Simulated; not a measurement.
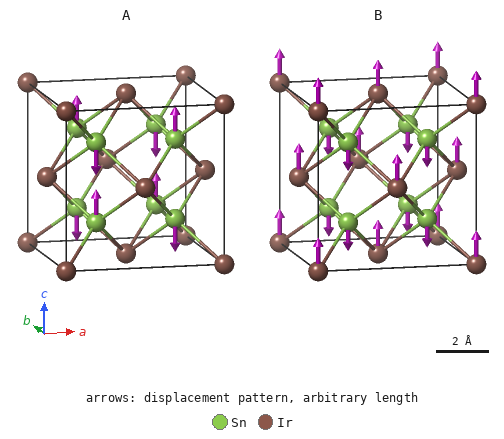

Modes of crystalline Sn2Ir at 0.98 times its rest volume, space group Fm-3m (No. 225), at the zone centre (one member of each degenerate set). The purple arrows are the displacements of the atoms (eigenvector over the root of the mass), of arbitrary overall length and sign. The picture is a ball-and-stick view of the conventional cell (4 times the calculation's cell), seen slightly off an axis. Lengths and directions refer to the drawn axes.

Computed with DFT LDA, scalar-relativistic, plane waves, PAW.

The frequencies depend somewhat on the k-mesh and the smearing.

Which are infrared-active and which Raman-active?

A is T₂g, Raman-active by symmetry (158 cm⁻¹). B is T₁u, infrared-active by symmetry (155 cm⁻¹). The crystal has a centre of inversion, so no mode is both. In a metal the free carriers screen the infrared response.

Time and hardware: the LDA phonon run behind this took 87 s of wall time on one thread of Arm Neoverse V1, with a peak memory of 1.1 GiB. The host was shared, and the program was a development build.
